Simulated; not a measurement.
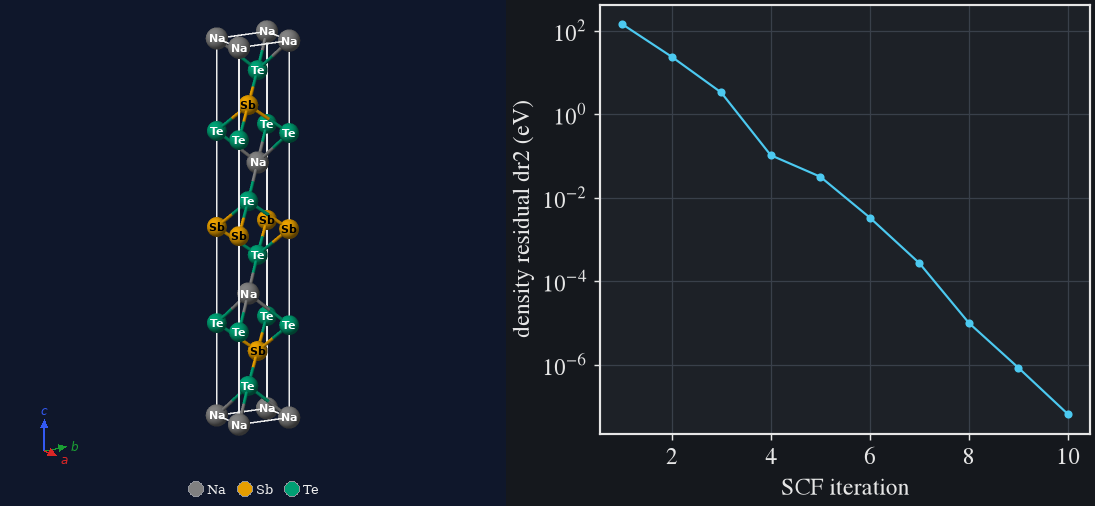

Beside the plot: the structure in its conventional cell.

The plot shows the SCF iterations of a calculation: density residual dr2. The starting density is a sum of atomic densities corrected by a trained network.

NaSbTe₂ (4 atoms in the cell, total charge −6), run with an electronic-structure code.

```
crystal:
  lattice:
    - [2.1572848368, 1.2455089812, 7.3849735927]
    - [-2.1572848368, 1.2455089812, 7.3849735927]
    - [0.0, -2.4910179624, 7.3849735927]
  atoms:
    - { symbol: Na, position: [0.0, 0.0, 0.0] }
    - { symbol: Sb, position: [0.5, 0.5, 0.5] }
    - { symbol: Te, position: [0.2450796168, 0.2450796168, 0.2450796168] }
    - { symbol: Te, position: [0.7549203832, 0.7549203832, 0.7549203832] }
basis:
  ecutwfc: 420
kpoints:
  mp_grid: { grid: [9, 9, 9] }
hamiltonian:
  xc: lda
scf:
  occupations: { method: gaussian, width: 0.02 }
  max_iter: 80
output:
  forces: true
  eigenvalues: true
  stress: true
total_charge: -6
```

Run as:
```bash
dft run input.yaml --threads 1 --pin off --max-ram 2560MiB --backend cpu --events-out ev --progress --plain --runs-dir out
```

**Did the calculation converge?**

Converged, in 10 iterations. The residual falls at every step.

**Read the residual at the first and at the last step drawn.**

It starts near 100 and ends near 6 × 10⁻⁸ eV.

**Is anything amiss with this input?**

The input holds a fault (a charge that the system can't hold). The SCF closed all the same, which doesn't make the results meaningful for the real system.

Cost: the run behind this (4 atoms in its input) took 25 s of wall time on one thread of Arm Neoverse V2. The host was shared, and the program was a development build.
